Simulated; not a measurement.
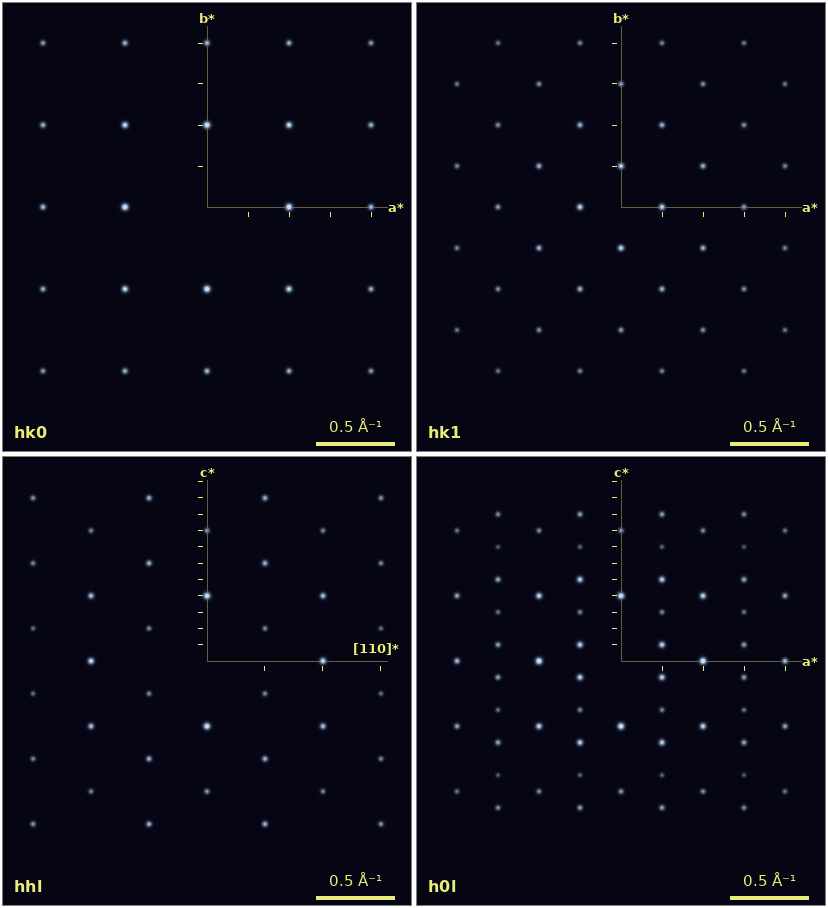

Simulated precession-type sections (X-rays; kinematic intensities, B = 0.5 Å²). The ticks mark integer indices of the conventional cell.

Read the reciprocal cell and give the direct cell.

a* = 0.264, b* = 0.264, c* = 0.105 Å⁻¹; the cell is tetragonal with a = 3.79 Å, c = 9.52 Å.

Which reflection conditions do the layers show?

Reflections are present only under these conditions. hkl: h + k + l = 2n; hk0: h = 2n, k = 2n; h0l: h + l = 2n; hhl: 2h + l = 4n; h00: h = 2n; 00l: l = 4n. The lattice is body-centred (I). Further gaps, such as 2 0 2, 2 0 6, 4 0 2, come from atoms on special positions, not from the group's general conditions.

Which space groups fit?

The intensities have Laue symmetry 4/mmm (the hk0 layer shows 4mm, hk1 shows 4mm). With these conditions only I4_1/amd (No. 141) fits. The compound is TiO2. Structure: the input geometry of an electronic-structure calculation (not necessarily at equilibrium).

The run behind this (12 atoms in its input) needed 25 s of wall time on 4 threads (processor not recorded). The program was a development build.
